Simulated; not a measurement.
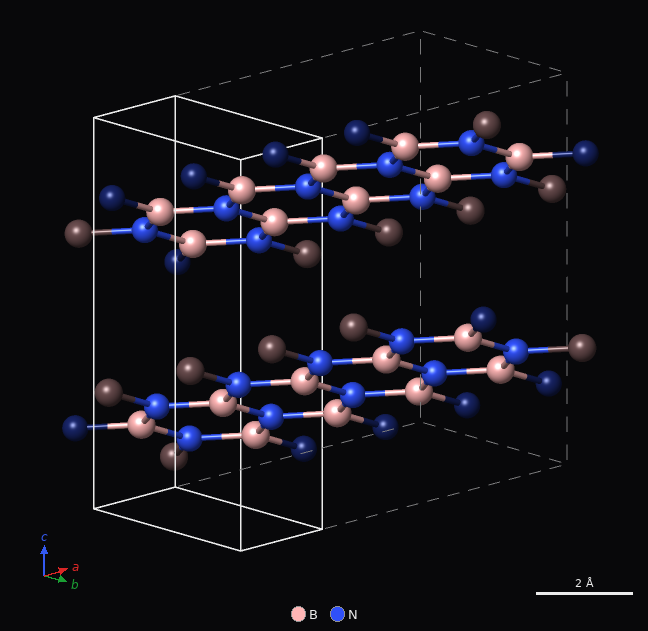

The image is a ball-and-stick drawing of a crystal, viewed from a general direction. Solid lines give the conventional unit cell, repeated here 4×1×1 times. Bonded atoms from the next cells complete the picture, in fainter colours.

BN, space group Cmcm (No. 63), a = 2.36 Å, b = 4.41 Å, c = 8.48 Å, α = 90.00°, β = 90.00°, γ = 90.00°.

Electronic-structure method: DFT PBE, scalar-relativistic, plane waves, PAW. Parameters: a 420 eV plane-wave basis, k-points about 0.25 Å⁻¹ apart, Gaussian smearing of 0.02 eV, no spin polarisation.

How large a gap does the method give, if there is one?

Answer. An insulator at this level, with a gap of 4.23 eV.

What is the computed pressure?

Answer. The computed pressure is 14.8 GPa (compressed: it would expand). The stress isn't hydrostatic: its largest component is 44.4 GPa in size.

Origin of the cell: a structure listed in the Materials Project. Later steps of the study changed the cell or its atoms. An electronic-structure calculation with the program was run on it.

At this level of theory the run's own cell isn't at rest (compressed, at 15 GPa), so its distances can differ from those at equilibrium, the more so the softer the solid.

The run behind this (4 atoms in its input, 2 SCF iterations) took 12 s on one thread of Arm Neoverse V2, with a peak memory of 0.36 GiB. Launch command: `dft run input.yaml --threads 1 --pin off --max-ram 2560MiB --backend cpu --events-out ev --progress --plain --runs-dir out`. The host was shared with other jobs. The program was a development build.
